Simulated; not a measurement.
# Fermi surface of CaGa (Cmcm)

Input

```yaml
crystal:
  lattice:
    - [2.1247504, -5.66631377, 0.0]
    - [2.1247504, 5.66631377, 0.0]
    - [0.0, 0.0, 4.32819242]
  atoms:
    - { symbol: Ca, position: [0.35566138, 0.64433862, 0.75] }
    - { symbol: Ca, position: [0.64433862, 0.35566138, 0.25] }
    - { symbol: Ga, position: [0.06499498, 0.93500502, 0.75] }
    - { symbol: Ga, position: [0.93500502, 0.06499498, 0.25] }
basis:
  ecutwfc: 420
kpoints:
  mp_grid: { grid: [10, 10, 10] }
hamiltonian:
  xc: pbe
scf:
  occupations: { method: gaussian, width: 0.05 }
output:
  forces: true
  eigenvalues: true
  eigenstates:
    nscf_kmesh: { grid: [20, 20, 18] }
    top_band: c6
    de_dk: true
    localisation: true
  stress: true
checkpoint:
  write: ck
  compress: false
  write_wavefunctions: false
  write_every: 100000
```

Command:

```sh
dft run input.yaml --threads 1 --pin off --max-ram 3072MiB --backend cpu --events-out ev --progress --plain --runs-dir out
```

All numbers here come from DFT PBE, scalar-relativistic, plane waves, PAW; levels and slopes on a dense k mesh at the converged density. No spin polarisation. The levels come from a k mesh of 20×20×18 points. Cell and positions as given, without relaxation. The cell comes from a database of computed structures, not from a measurement.

### 1. The sheets

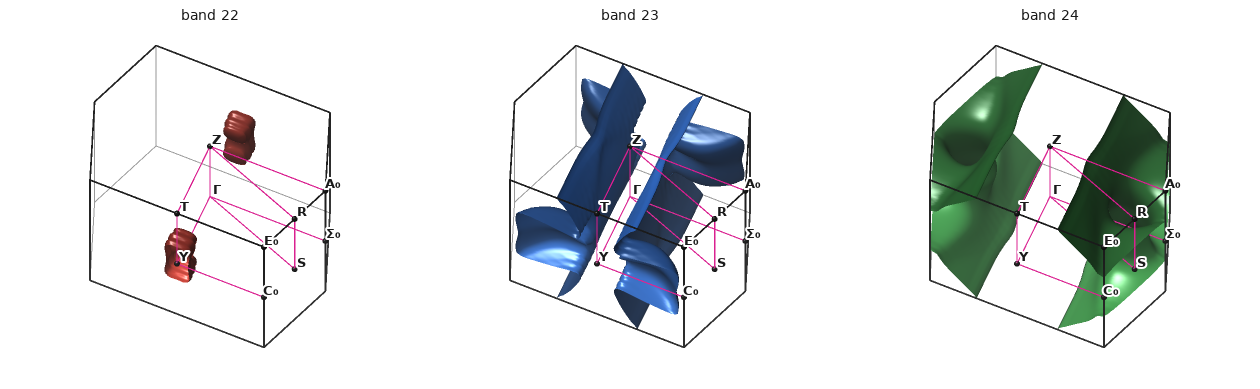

The figure shows the computed Fermi surface of this crystal. Each panel holds one band. The brighter face of a sheet looks towards empty states.

Summarise the topology of this Fermi surface.

Answer. Three bands cross the Fermi level.

Band 22: one hole pocket centred at Y (0.90 % of the zone).
Band 23: open, warped sheets that part slabs of filled states from slabs of empty ones.
Band 24: an open sheet between a empty part that runs through the repeated zones in all directions and a filled one that does so in two.
A pocket cut by a face of the zone is counted once with the part on the opposite face.

What does the calculation give for N(E_F) and the Drude plasma frequency?

Answer. The density of states at the Fermi level is 2.3 states/eV per primitive cell. The intraband plasma frequencies along the cartesian axes x, y and z of the cell as given are 5.1, 2.6 and 2.9 eV.

### 2. Cuts and bands

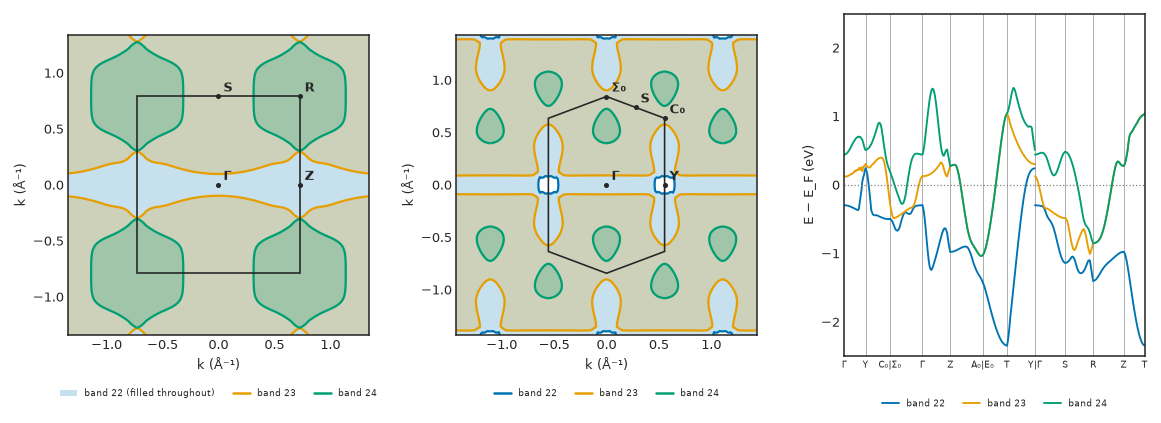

This crystal: cuts through the Fermi surface in the plane through Γ, Z and S and the plane through Γ, Y and S, filled states shaded, and the bands that cross the Fermi level.

Give each band's level at the labelled points, in eV from the Fermi level.

Answer.
```tsv
band	Γ	Y	T	Z	S	R
band 22	−0.30	+0.24	−2.34	−0.98	−1.14	−1.40
band 23	+0.13	+0.30	+1.04	+0.28	−0.48	−0.85
band 24	+0.44	+0.51	+1.04	+0.28	+0.48	−0.85
```

Negative values are filled states.

### 3. Speeds

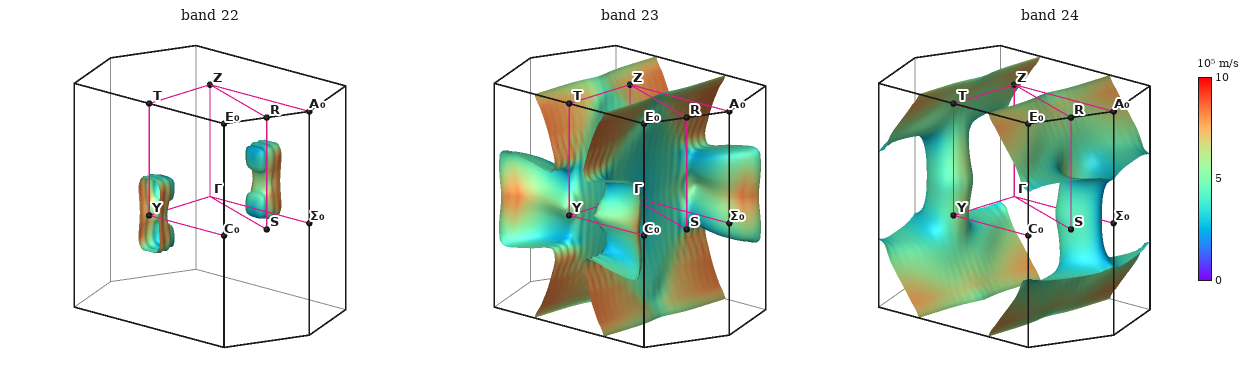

Fermi surface of this crystal, coloured by the Fermi speed.

Give the range and mean of the Fermi speed for each band.

Answer. Band 22: 2.7 to 8.3 × 10⁵ m/s over most of the sheet, 5.1 × 10⁵ m/s on average over states. Band 23: 3.2 to 8.0 × 10⁵ m/s over most of the sheet, 4.9 × 10⁵ m/s on average over states. Band 24: 3.1 to 7.3 × 10⁵ m/s over most of the sheet, 4.7 × 10⁵ m/s on average over states.

### 4. Quantum oscillations

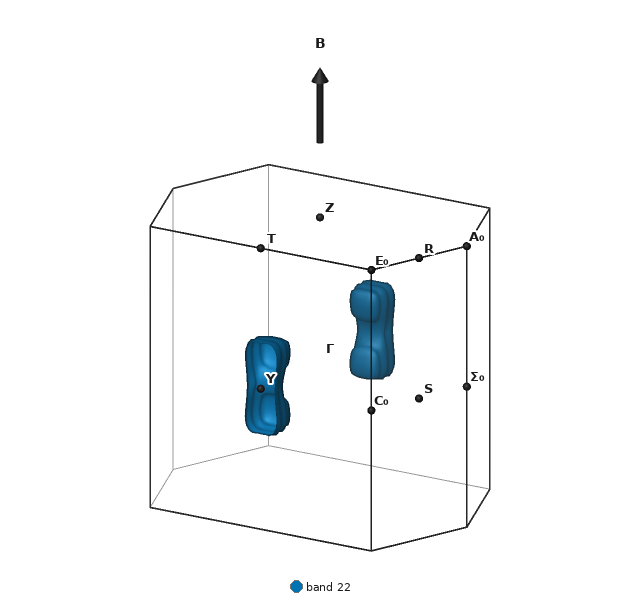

A band of this crystal with a closed pocket at the Fermi level (other bands may have more); the arrow B points along [001]. One band is drawn. The brighter face of a sheet looks towards empty states. Conventional cell: a = 4.25 Å, b = 11.33 Å, c = 4.33 Å, α = 90.00°, β = 90.00°, γ = 90.00°.

Estimate the largest cross-section normal to [001], and the quantum-oscillation frequency for a field along [001], of the pocket of band 22 at Y.

Answer. The hole pocket of band 22 at Y: about 0.054 Å⁻², so F = ħA/2πe ≈ 0.57 kT; it holds 0.018 holes per cell.

### 5. Weight on the atoms

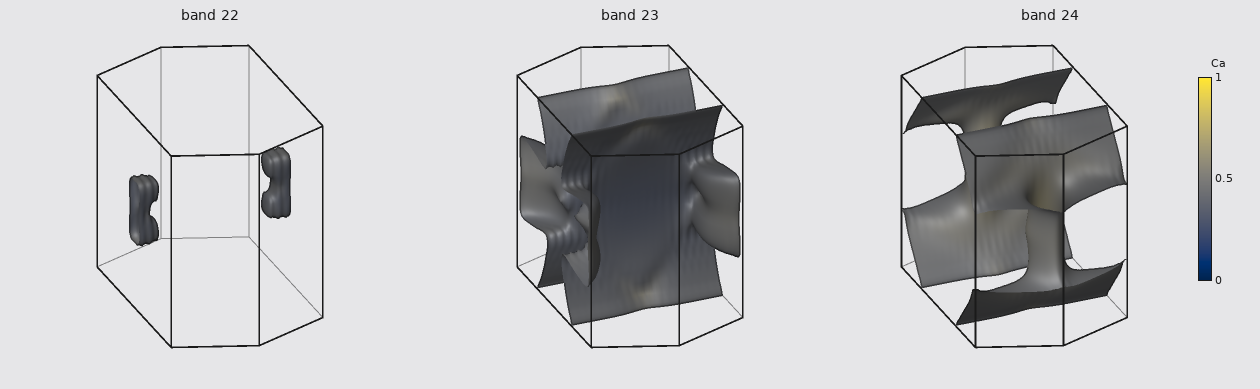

Fermi surface of this crystal, coloured by the weight of the states on Ca (Voronoi cells).

How much Ca character do the sheets have, and what else?

Answer. Band 22: Ga (58 %) and Ca (42 %). Band 23: Ga (58 %) and Ca (42 %). Band 24: Ga (51 %) and Ca (49 %).

Necks and pockets thinner than about two mesh steps aren't resolved, so separate pockets may in truth be joined.

Cost: 3.2 min on 1 thread of Arm Neoverse V1, on a shared host, peak memory 1.6 GiB.
